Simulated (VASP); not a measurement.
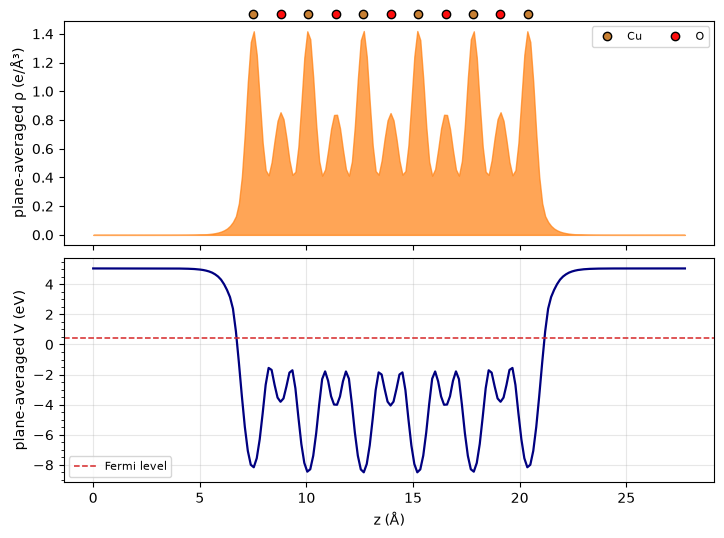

Figure 1: Cu$_{6}$O$_{5}$ (slab). Plane average of the electrostatic potential (local pseudopotential plus Hartree) felt by an electron and of the valence electron density across the slab. Circles mark the heights of the atoms.

Not relaxed (largest force 0.4 eV/Å).

Theory: Kohn-Sham DFT of a periodic cell, PBE, VASP PAW PBE potentials, minimal (VASP 6.6.1).

In a PAW calculation such maps are meaningful between the atoms, not at the nuclei.

```
Cu O
1.0
     2.93287    0.00000    0.00000
    -0.22975    2.92386    0.00000
     0.00000    0.00000   27.88982
Cu O
6 5
Direct
  0.50000 0.00000 0.26892
  0.00000 0.50000 0.36135
  0.50000 0.00000 0.45378
  0.00000 0.50000 0.54622
  0.50000 0.00000 0.63865
  0.00000 0.50000 0.73108
  0.50000 0.50000 0.31513
  0.50000 0.50000 0.40757
  0.50000 0.50000 0.50000
  0.50000 0.50000 0.59243
  0.50000 0.50000 0.68487
```

### How far above the Fermi level of the calculation is the vacuum level?

4.6 eV.

### How thick is the slab, and how wide the vacuum?

The outermost nuclei are 12.9 Å apart, in 11 atomic planes; the rest of the cell's height, 15.0 Å, is vacuum.

The VASP run behind this needed 11 min of wall time on one MPI rank of Intel Xeon Platinum 8488C (Sapphire Rapids). The command was `mpirun -np 1 vasp_std > vasp.out`. The host was shared with other jobs.
